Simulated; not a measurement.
AlCr2

```
Cr Al
1.0
     2.92808    0.00000    0.00000
     0.00000    2.92808    0.00000
     0.00000    0.00000    8.52579
Cr Al
4 2
Direct
  0.00000 0.00000 0.68350
  0.50000 0.50000 0.18350
  0.00000 0.00000 0.31650
  0.50000 0.50000 0.81650
  0.00000 0.00000 0.00000
  0.50000 0.50000 0.50000
```

Space group I4/mmm; a structure from a database of computed crystals, not necessarily the ambient phase; the program warned that a starting moment wasn't kept; spin-polarised, but the moments vanished.

Method: Kohn-Sham DFT of a periodic cell, revPBE with D4, built-in PAW.

Question: What can the converged valence pseudo-density and electron localisation function tell about the bonding?

Answer: Cr–Cr (2.36 Å): ρ at the midpoint is about 0.47 e/Å³; the ELF is about 0.30 at the midpoint.
Al–Cr (2.60 Å): the density is about 0.27 e/Å³ at the midpoint; the ELF is about 0.35 at the midpoint.
Al–Cr (2.70 Å): ρ at the midpoint is about 0.28 e/Å³; the ELF peaks at about 0.60 between the atoms.

Question: Metal or insulator at this level of theory?

Answer: It is gapless in this calculation (a metal or semimetal).

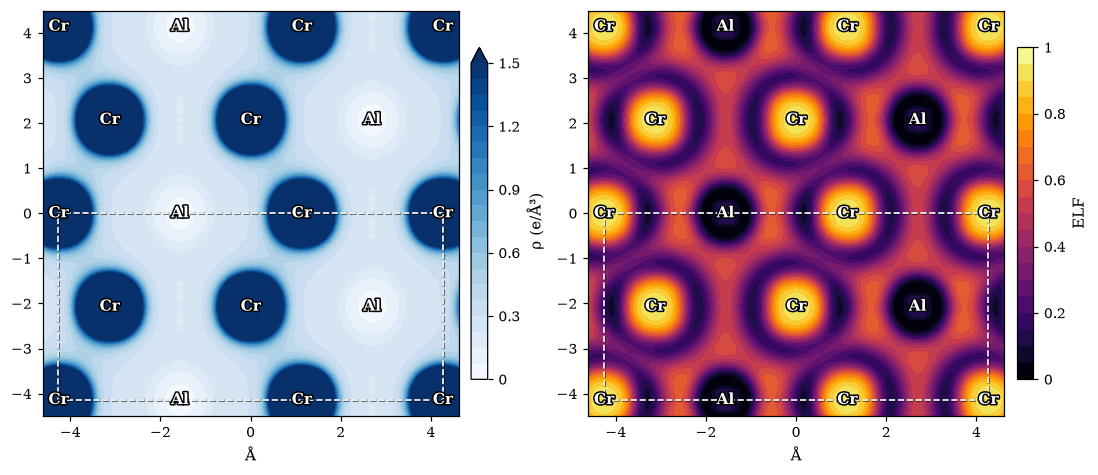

Computed valence pseudo-density and electron localisation function on the (110) plane of the conventional cell, in this order. 

Core electrons are frozen (PAW), and the valence fields are smoothed inside the atomic spheres.

The revPBE+D4 cell relaxation behind this (3 atoms in its input) needed 51 s of wall time on 2 threads of Intel Xeon Platinum 8488C (Sapphire Rapids), with a peak memory of 0.63 GiB. Command: `dft run input.yaml --threads 2 --pin off --max-ram 5632MiB --backend cpu --events-out ev --progress --plain --runs-dir out`. The host was shared, so the time is rough. The program was a development build.
